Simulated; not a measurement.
## Geometry relaxation, with input and output: Zn24O23 (charge +1) (part 3 of 3)

The same run, continued: Zn24O23 (defect cell, 47 atoms in the cell, total charge +1); DFT PBE, scalar-relativistic, plane waves, PAW, spin-polarised; cutoff 420 eV, 2×2×2 k-mesh, Gaussian smearing of 0.01 eV, collinear spins. The structure derives from a Materials Project entry. It belongs to a series of runs on one base structure; here: O vacancy (site b), charge +1, atoms relaxed at the host's cell, started again with a moment of 3 μB.

## Output, continued
```
--- Relaxed structure (2 steps of the walk, 2 accepted, 0 SCFs on fresh bases) ---
  F+E_penalty+E_count = -92722.92273822 eV   max|allowed force component| = 6.397e-3 eV/Å
  atoms:
    - { symbol: Zn, position: [0.3232730791999999, 0.6566064125333333, 0.4899397458666666] }
    - { symbol: Zn, position: [0.6672533379333333, 0.4988407512666666, 0.3328329045666667] }
    - { symbol: Zn, position: [0.0001529613333333124, 0.8323984769999999, 0.6686494454666667] }
    - { symbol: Zn, position: [0.1655074179333334, 0.49949957123333333, 0.8339200046000002] }
    - { symbol: Zn, position: [0.4990651436666667, 0.8353161121333332, 0.1668196279999999] }
    - { symbol: Zn, position: [0.16616623790000007, 0.0005866712666666718, 0.3321740846] }
    - { symbol: Zn, position: [0.5019827788, 0.3334862946666667, 0.6657318103333333] }
    - { symbol: Zn, position: [0.8350726435666666, 0.6668537062, 0.0007548372666666969] }
    - { symbol: Zn, position: [0.8340881705999998, 0.16840597689999992, 0.5001870395333333] }
    - { symbol: Zn, position: [0.3335203728666666, 0.16742150393333333, 0.0017393102333333743] }
    - { symbol: Zn, position: [0.6663585009666666, -0.0003081656999999738, 0.8330251676333333] }
    - { symbol: Zn, position: [0.0003454787999999931, 0.3336788121333333, 0.16701214546666665] }
    - { symbol: Zn, position: [0.33328535673333326, 0.4986783443, 0.16569096066666666] }
    - { symbol: Zn, position: [0.6684571753666666, 0.33248243896666674, 0.0010498983666666906] }
    - { symbol: Zn, position: [-0.0009757059999999651, 0.6666186900666666, 0.33201167763333334] }
    - { symbol: Zn, position: [0.1653450109666667, 0.33235762733333335, 0.4999520234] }
    - { symbol: Zn, position: [0.5030833207666667, 0.6588803547666666, 0.8465080743333333] }
    - { symbol: Zn, position: [0.1667814521999999, 0.8344424898666667, 0.001585087000000096] }
    - { symbol: Zn, position: [0.5011091565333332, 0.16825175366666661, 0.3334481188666666] }
    - { symbol: Zn, position: [0.8349184203333333, 0.5001147855333332, 0.6677758232000001] }
    - { symbol: Zn, position: [0.8343832317, 0.0017905087000000819, 0.1658157723] }
    - { symbol: Zn, position: [0.32554702143333325, 0.01317474099999999, 0.6697499874333332] }
    - { symbol: Zn, position: [0.6798414076666667, 0.8364166541, 0.4922136881000001] }
    - { symbol: Zn, position: [-0.0008508943666666879, 0.1677165650333333, 0.8351238420333333] }
    - { symbol: O, position: [0.7915098501666669, 0.6265889567666667, 0.4609576627666667] }
    - { symbol: O, position: [0.12736624153333348, 0.9588905199, 0.7929588152666667] }
    - { symbol: O, position: [0.29325562343333333, 0.6276243294333335, 0.9581765168333334] }
    - { symbol: O, position: [0.6255571865666667, 0.9596254819333333, 0.29403290820000005] }
    - { symbol: O, position: [0.2942909960999999, 0.12484318350000001, 0.4599222901] }
    - { symbol: O, position: [0.6262921485999999, 0.4606995748666666, 0.7922238532333332] }
    - { symbol: O, position: [0.9596314800999999, 0.7940945171333333, 0.12703349266666675] }
    - { symbol: O, position: [0.960366826, 0.2929648134333333, 0.6274278504666668] }
    - { symbol: O, position: [0.4607611838, 0.29370015933333327, 0.1262981467666667] }
    - { symbol: O, position: [0.7922992969999999, 0.12563263033333316, 0.9589659636666665] }
    - { symbol: O, position: [0.1275232197333333, 0.4608565530666666, 0.29418988640000004] }
    - { symbol: O, position: [0.4604178621666665, 0.6276061989, 0.29347908656666666] }
    - { symbol: O, position: [0.7935353134666665, 0.46033342536666666, 0.12639198370000004] }
    - { symbol: O, position: [0.12681241990000014, 0.7937511955, 0.4609395322333333] }
    - { symbol: O, position: [0.29427286556666665, 0.4601457532333333, 0.6270845288333333] }
    - { symbol: O, position: [0.6259012522333334, 0.7929737734333333, 0.9591599871333335] }
    - { symbol: O, position: [0.29322616876666663, 0.9603459419, 0.12664201333333336] }
    - { symbol: O, position: [0.6270126085666667, 0.29330868, 0.45989283543333326] }
    - { symbol: O, position: [0.9599753466666667, 0.6265595021, 0.7936792752333334] }
    - { symbol: O, position: [0.9597253170333332, 0.12686864679999998, 0.2936667587] }
    - { symbol: O, position: [0.45964044009999994, 0.12582665379999997, 0.7925679189000001] }
    - { symbol: O, position: [0.7924933204666669, 0.9592345855666666, 0.6263071067666669] }
    - { symbol: O, position: [0.12700009203333334, 0.2930586503666667, 0.9602019801333332] }
--- Löwdin populations: 47 sites ---
  site symbol       q [e]    m [muB]
     0     Zn     10.6999     0.0790
     1     Zn     10.5769     0.0022
     2     Zn     10.5768     0.0029
     3     Zn     10.5769     0.0022
     4     Zn     10.5768     0.0029
     5     Zn     10.5769     0.0022
     6     Zn     10.5768     0.0029
     7     Zn     10.5782     0.0020
     8     Zn     10.5782     0.0020
     9     Zn     10.5782     0.0020
    10     Zn     10.5792     0.0051
    11     Zn     10.5801     0.0017
    12     Zn     10.5838     0.0036
    13     Zn     10.5802     0.0028
    14     Zn     10.5838     0.0036
    15     Zn     10.5838     0.0036
    16     Zn     10.7112     0.0940
    17     Zn     10.5770     0.0026
    18     Zn     10.5770     0.0026
    19     Zn     10.5770     0.0026
    20     Zn     10.5802     0.0028
    21     Zn     10.7112     0.0940
    22     Zn     10.7112     0.0940
    23     Zn     10.5802     0.0028
    24      O      7.2341     0.0266
    25      O      7.2346     0.0267
    26      O      7.2341     0.0266
    27      O      7.2346     0.0267
    28      O      7.2341     0.0266
    29      O      7.2346     0.0267
    30      O      7.2373     0.0086
    31      O      7.2373     0.0086
    32      O      7.2373     0.0086
    33      O      7.2378     0.0091
    34      O      7.2378     0.0108
    35      O      7.2334     0.0263
    36      O      7.2373     0.0060
    37      O      7.2334     0.0263
    38      O      7.2334     0.0263
    39      O      7.2337     0.0270
    40      O      7.2393     0.0060
    41      O      7.2393     0.0060
    42      O      7.2393     0.0060
    43      O      7.2373     0.0060
    44      O      7.2337     0.0270
    45      O      7.2337     0.0270
    46      O      7.2373     0.0060
  spilling = 0.009798 (of n_electrons = 425.000000)
```

## File populations.tsv
```
# site	symbol	l	j	q_up	q_dn
# orbitals = lowdin
# n_electrons = 425.000000
# spilling = 0.009798
0	Zn	0_4S	-	0.404647	0.329574
0	Zn	2_3D	-	4.984785	4.980859
1	Zn	0_4S	-	0.300547	0.299171
1	Zn	2_3D	-	4.989040	4.988180
2	Zn	0_4S	-	0.300822	0.299026
2	Zn	2_3D	-	4.989005	4.987909
3	Zn	0_4S	-	0.300547	0.299171
3	Zn	2_3D	-	4.989040	4.988180
4	Zn	0_4S	-	0.300822	0.299026
4	Zn	2_3D	-	4.989005	4.987909
5	Zn	0_4S	-	0.300547	0.299171
5	Zn	2_3D	-	4.989040	4.988180
6	Zn	0_4S	-	0.300822	0.299026
6	Zn	2_3D	-	4.989005	4.987909
7	Zn	0_4S	-	0.301068	0.300023
7	Zn	2_3D	-	4.989035	4.988030
8	Zn	0_4S	-	0.301068	0.300023
8	Zn	2_3D	-	4.989035	4.988030
9	Zn	0_4S	-	0.301068	0.300023
9	Zn	2_3D	-	4.989035	4.988030
10	Zn	0_4S	-	0.303394	0.298707
10	Zn	2_3D	-	4.988756	4.988377
11	Zn	0_4S	-	0.301780	0.300776
11	Zn	2_3D	-	4.989127	4.988387
12	Zn	0_4S	-	0.304510	0.302995
12	Zn	2_3D	-	4.989164	4.987084
13	Zn	0_4S	-	0.302506	0.301016
13	Zn	2_3D	-	4.988991	4.987659
14	Zn	0_4S	-	0.304510	0.302995
14	Zn	2_3D	-	4.989164	4.987084
15	Zn	0_4S	-	0.304510	0.302995
15	Zn	2_3D	-	4.989164	4.987084
16	Zn	0_4S	-	0.417428	0.327148
16	Zn	2_3D	-	4.985188	4.981475
17	Zn	0_4S	-	0.300733	0.298969
17	Zn	2_3D	-	4.989080	4.988238
18	Zn	0_4S	-	0.300733	0.298969
18	Zn	2_3D	-	4.989080	4.988238
19	Zn	0_4S	-	0.300733	0.298969
19	Zn	2_3D	-	4.989080	4.988238
20	Zn	0_4S	-	0.302506	0.301016
20	Zn	2_3D	-	4.988991	4.987659
21	Zn	0_4S	-	0.417428	0.327148
21	Zn	2_3D	-	4.985188	4.981475
22	Zn	0_4S	-	0.417428	0.327148
22	Zn	2_3D	-	4.985188	4.981475
23	Zn	0_4S	-	0.302506	0.301016
23	Zn	2_3D	-	4.988991	4.987659
24	O	0_2S	-	0.942148	0.938281
24	O	1_2P	-	2.688203	2.665500
25	O	0_2S	-	0.941984	0.938107
25	O	1_2P	-	2.688680	2.665828
26	O	0_2S	-	0.942148	0.938281
26	O	1_2P	-	2.688203	2.665500
27	O	0_2S	-	0.941984	0.938107
27	O	1_2P	-	2.688680	2.665828
28	O	0_2S	-	0.942148	0.938281
28	O	1_2P	-	2.688203	2.665500
29	O	0_2S	-	0.941984	0.938107
29	O	1_2P	-	2.688680	2.665828
30	O	0_2S	-	0.938040	0.937221
30	O	1_2P	-	2.684882	2.677114
31	O	0_2S	-	0.938040	0.937221
31	O	1_2P	-	2.684882	2.677114
32	O	0_2S	-	0.938040	0.937221
32	O	1_2P	-	2.684882	2.677114
33	O	0_2S	-	0.937807	0.936838
33	O	1_2P	-	2.685633	2.677527
34	O	0_2S	-	0.939012	0.938067
34	O	1_2P	-	2.685296	2.675395
35	O	0_2S	-	0.942417	0.938644
35	O	1_2P	-	2.687391	2.664905
36	O	0_2S	-	0.938021	0.937432
36	O	1_2P	-	2.683628	2.678183
37	O	0_2S	-	0.942417	0.938644
37	O	1_2P	-	2.687391	2.664905
38	O	0_2S	-	0.942417	0.938644
38	O	1_2P	-	2.687391	2.664905
39	O	0_2S	-	0.942434	0.938109
39	O	1_2P	-	2.687912	2.665269
40	O	0_2S	-	0.937548	0.936883
40	O	1_2P	-	2.685104	2.679773
41	O	0_2S	-	0.937548	0.936883
41	O	1_2P	-	2.685104	2.679773
42	O	0_2S	-	0.937548	0.936883
42	O	1_2P	-	2.685104	2.679773
43	O	0_2S	-	0.938021	0.937432
43	O	1_2P	-	2.683628	2.678183
44	O	0_2S	-	0.942434	0.938109
44	O	1_2P	-	2.687912	2.665269
45	O	0_2S	-	0.942434	0.938109
45	O	1_2P	-	2.687912	2.665269
46	O	0_2S	-	0.938021	0.937432
46	O	1_2P	-	2.683628	2.678183
```

## Trajectory as extended XYZ (Å, eV, eV/Å), 2 frames, from step=1 to step=2
```
47
Lattice="-3.2794 5.6801 5.2932 -3.2794 -5.6801 5.2932 6.5588 -0.0000 5.2932" Properties=species:S:1:pos:R:3:forces:R:3 step=1 energy=-92722.92274
Zn    0.0000   -1.8934    7.7801    0.0000   0.0000  -0.0061
Zn   -1.6411    0.9566    7.9342   -0.0004   0.0021   0.0000
Zn    1.6553   -4.7272    7.9462    0.0010  -0.0009  -0.0002
Zn    3.2887   -1.8971    7.9342    0.0020  -0.0007   0.0000
Zn   -3.2818   -1.9099    7.9462   -0.0013  -0.0004  -0.0002
Zn    1.6318    0.9405    2.6409   -0.0016  -0.0014   0.0000
Zn    1.6266    0.9571    7.9462    0.0003   0.0013  -0.0002
Zn   -4.9205    0.9555    7.9540    0.0005   0.0008  -0.0010
Zn   -0.0070    3.7811    7.9540   -0.0009   0.0000  -0.0010
Zn   -1.6314    0.9435    2.6608    0.0004  -0.0008  -0.0010
Zn    3.2794    3.7867    7.9350    0.0000   0.0000  -0.0032
Zn    0.0000   -1.8934    2.6521    0.0000   0.0000   0.0000
Zn   -1.6416   -0.9394    5.2808    0.0013  -0.0016  -0.0002
Zn   -3.2756    1.9084    5.3038   -0.0003  -0.0006   0.0017
Zn   -0.0053   -3.7920    5.2808    0.0008   0.0020  -0.0002
Zn    1.6469   -0.9486    5.2808   -0.0021  -0.0003  -0.0002
Zn    1.7415   -0.8849   10.6313   -0.0015  -0.0017   0.0011
Zn   -3.2730   -3.7924    5.3081   -0.0001   0.0004  -0.0003
Zn   -0.0081    1.8907    5.3081    0.0004  -0.0001  -0.0003
Zn    0.0017    1.9017   10.6013   -0.0003  -0.0003  -0.0003
Zn   -1.6546    4.7292    5.3038    0.0007   0.0001   0.0017
Zn    3.2819    1.7743    5.3381   -0.0007   0.0021   0.0011
Zn   -1.7441   -0.8894   10.6313    0.0022  -0.0004   0.0011
Zn    4.9302   -0.9575    5.3038   -0.0004   0.0005   0.0017
O    -1.6272    0.9368    9.9463    0.0005   0.0019  -0.0008
O     1.6386   -4.7231    9.9471    0.0015  -0.0017  -0.0013
O     3.2645   -1.8992    9.9463    0.0013  -0.0014  -0.0008
O    -3.2699   -1.8975    9.9471   -0.0022  -0.0004  -0.0013
O     1.6420    0.9625    4.6531   -0.0019  -0.0005  -0.0008
O     1.6314    0.9406    9.9471    0.0007   0.0021  -0.0013
O    -4.9180    0.9403    9.9553   -0.0019   0.0005   0.0006
O     0.0050    3.7909    9.9553    0.0005  -0.0018   0.0006
O    -1.6458    0.9489    4.6621    0.0013   0.0014   0.0006
O     3.2794    3.7867    9.9349    0.0000   0.0000  -0.0002
O     0.0000   -1.8934    4.6716    0.0000   0.0000   0.0006
O    -1.6432   -0.9496    7.3126    0.0016  -0.0006   0.0013
O    -3.2829    1.8926    7.3060   -0.0002  -0.0012  -0.0001
O     0.0043   -3.7883    7.3126   -0.0003   0.0017   0.0013
O     1.6389   -0.9422    7.3126   -0.0013  -0.0011   0.0013
O     1.6379   -0.9490   12.5875   -0.0001   0.0006   0.0032
O    -3.2803   -3.7893    7.3058    0.0005   0.0001  -0.0012
O    -0.0018    1.8955    7.3058   -0.0001  -0.0005  -0.0012
O     0.0027    1.8938   12.5990   -0.0004   0.0003  -0.0012
O    -1.6373    4.7307    7.3060    0.0011   0.0004  -0.0001
O     3.2783    1.8961    7.2943    0.0006  -0.0002   0.0032
O    -1.6368   -0.9471   12.5875   -0.0005  -0.0004   0.0032
O     4.9202   -0.9432    7.3060   -0.0009   0.0007  -0.0001
47
Lattice="-3.2794 5.6801 5.2932 -3.2794 -5.6801 5.2932 6.5588 -0.0000 5.2932" Properties=species:S:1:pos:R:3:forces:R:3 step=2 energy=-92722.92274
Zn    0.0000   -1.8934    7.7801    0.0000   0.0000  -0.0064
Zn   -1.6411    0.9566    7.9342   -0.0005   0.0021   0.0000
Zn    1.6553   -4.7272    7.9462    0.0009  -0.0010  -0.0001
Zn    3.2887   -1.8971    7.9342    0.0020  -0.0006   0.0000
Zn   -3.2818   -1.9099    7.9462   -0.0013  -0.0003  -0.0001
Zn    1.6318    0.9405    2.6409   -0.0016  -0.0014   0.0000
Zn    1.6266    0.9571    7.9462    0.0004   0.0013  -0.0001
Zn   -4.9205    0.9555    7.9540    0.0005   0.0007  -0.0009
Zn   -0.0070    3.7811    7.9540   -0.0009   0.0001  -0.0009
Zn   -1.6314    0.9435    2.6608    0.0004  -0.0008  -0.0009
Zn    3.2794    3.7867    7.9350    0.0000   0.0000  -0.0031
Zn    0.0000   -1.8934    2.6521    0.0000   0.0000   0.0001
Zn   -1.6416   -0.9394    5.2808    0.0013  -0.0017  -0.0002
Zn   -3.2756    1.9084    5.3038   -0.0003  -0.0006   0.0017
Zn   -0.0053   -3.7920    5.2808    0.0008   0.0020  -0.0002
Zn    1.6469   -0.9486    5.2808   -0.0021  -0.0003  -0.0002
Zn    1.7415   -0.8849   10.6313   -0.0012  -0.0016   0.0012
Zn   -3.2730   -3.7924    5.3081   -0.0001   0.0004  -0.0003
Zn   -0.0081    1.8907    5.3081    0.0004  -0.0001  -0.0003
Zn    0.0017    1.9017   10.6013   -0.0003  -0.0002  -0.0003
Zn   -1.6546    4.7292    5.3038    0.0007   0.0001   0.0017
Zn    3.2819    1.7743    5.3381   -0.0007   0.0018   0.0012
Zn   -1.7441   -0.8894   10.6313    0.0020  -0.0003   0.0012
Zn    4.9302   -0.9575    5.3038   -0.0004   0.0005   0.0017
O    -1.6272    0.9368    9.9463    0.0006   0.0018  -0.0008
O     1.6386   -4.7231    9.9471    0.0014  -0.0016  -0.0013
O     3.2645   -1.8992    9.9463    0.0013  -0.0014  -0.0008
O    -3.2699   -1.8975    9.9471   -0.0021  -0.0004  -0.0013
O     1.6420    0.9625    4.6531   -0.0019  -0.0004  -0.0008
O     1.6314    0.9406    9.9471    0.0007   0.0021  -0.0013
O    -4.9180    0.9403    9.9553   -0.0019   0.0005   0.0005
O     0.0050    3.7909    9.9553    0.0005  -0.0019   0.0005
O    -1.6458    0.9489    4.6621    0.0013   0.0014   0.0005
O     3.2794    3.7867    9.9349    0.0000   0.0000  -0.0002
O     0.0000   -1.8934    4.6716    0.0000   0.0000   0.0006
O    -1.6432   -0.9496    7.3126    0.0017  -0.0006   0.0013
O    -3.2829    1.8926    7.3060   -0.0002  -0.0012  -0.0001
O     0.0043   -3.7883    7.3126   -0.0003   0.0017   0.0013
O     1.6389   -0.9422    7.3126   -0.0013  -0.0011   0.0013
O     1.6379   -0.9490   12.5875   -0.0002   0.0006   0.0032
O    -3.2803   -3.7893    7.3058    0.0005   0.0002  -0.0012
O    -0.0018    1.8955    7.3058   -0.0001  -0.0005  -0.0012
O     0.0027    1.8938   12.5990   -0.0004   0.0003  -0.0012
O    -1.6373    4.7307    7.3060    0.0011   0.0004  -0.0001
O     3.2783    1.8961    7.2943    0.0006  -0.0002   0.0032
O    -1.6368   -0.9471   12.5875   -0.0004  -0.0004   0.0032
O     4.9202   -0.9432    7.3060   -0.0010   0.0008  -0.0001
```

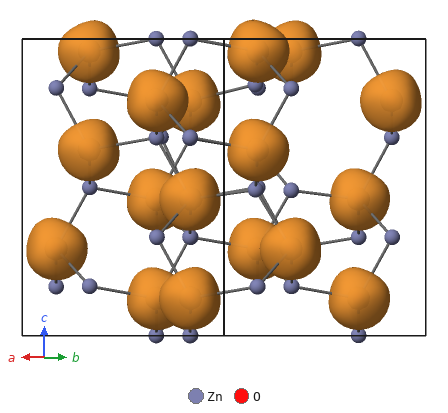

Isosurface of the electron localisation function at 0.65 (orange), seen along [110]. Only the valence region is drawn (cores and ρ < 0.01 e/Å³ removed). Sticks mark near contacts. The outline is the calculation cell. Values along some short contacts: Zn–O (1.95 Å): the ELF is about 0.25 at the midpoint. Zn–O (1.99 Å): the ELF is about 0.25 at the midpoint. The plotted fields are those of the smooth pseudo-waves, so they aren't physical inside the PAW spheres.

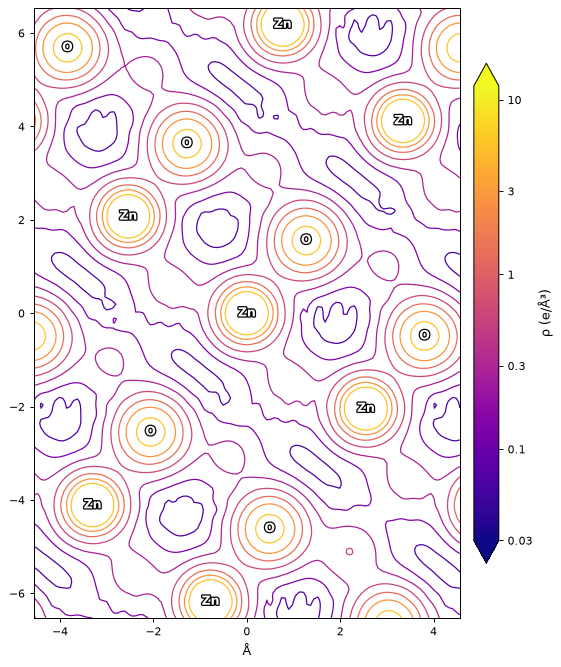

Valence electron density on the (11̄0) plane of the calculation cell. Atoms in the plane: Zn and O. Zn–O (2.01 Å): ρ is about 0.55 e/Å³ halfway. Away from the nuclei the density in this plane falls to 0.03 e/Å³ at its lowest.

## Results in brief

- outcome: converged
- electrons treated: 425
- free energy: −92722.9227 eV
- Fermi energy: 7.693 eV
- gap on the k-point mesh: 0.30 eV
- net moment of the cell: 1.00 μB
- integrated absolute moment: 1.05 μB
- final volume: 591.59 Å³
- largest force (length of the vector) at the end: 0.006 eV/Å
- hardware: 4 threads of Arm Neoverse V2, 24 GiB of memory available, shared host
- wall time: 82 s (CPU time 5.3 min)
- peak memory: 3 GiB
